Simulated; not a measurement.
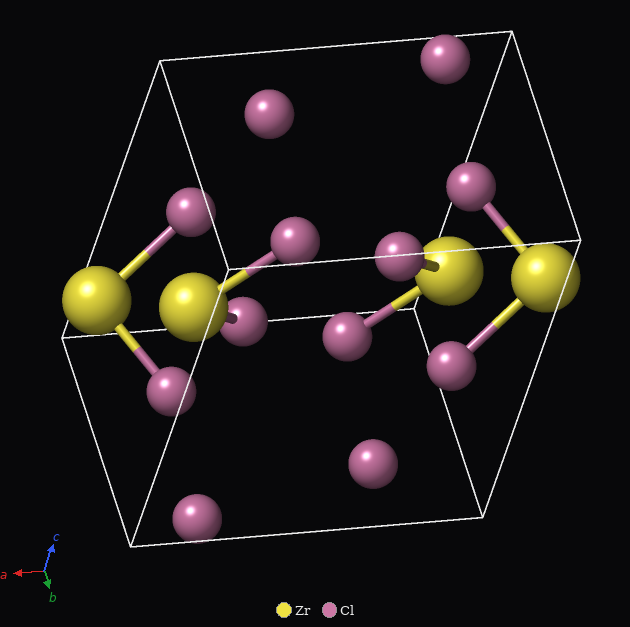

Drawn in the ball-and-stick manner and seen from a general direction. One conventional unit cell is framed, with atoms on its boundary repeated.

Cell parameters: a = 6.940 Å, b = 8.158 Å, c = 6.360 Å, α = 90.00°, β = 107.67°, γ = 90.00°.

What is the formula unit?

Answer. ZrCl4. The cell holds 2 Zr, 8 Cl, counting shared atoms by their share.

State the space group and its number.

Answer. P2/c (No. 13), with Zr on 2e, Cl on 4g and Cl on 4g.

How far does the bonding extend?

Answer. The bonds build ZrCl4 chains along [001].

The initial geometry was a structure as deposited in the Crystallography Open Database. Relaxation method: DFT PBE, scalar-relativistic, plane waves, PAW.

The PBE cell relaxation behind this (10 atoms in its input) took 9.2 min of wall time on one thread of AMD EPYC (Zen 3), with a peak memory of 0.76 GiB. The host was shared, so the time is rough. The program was a development build.
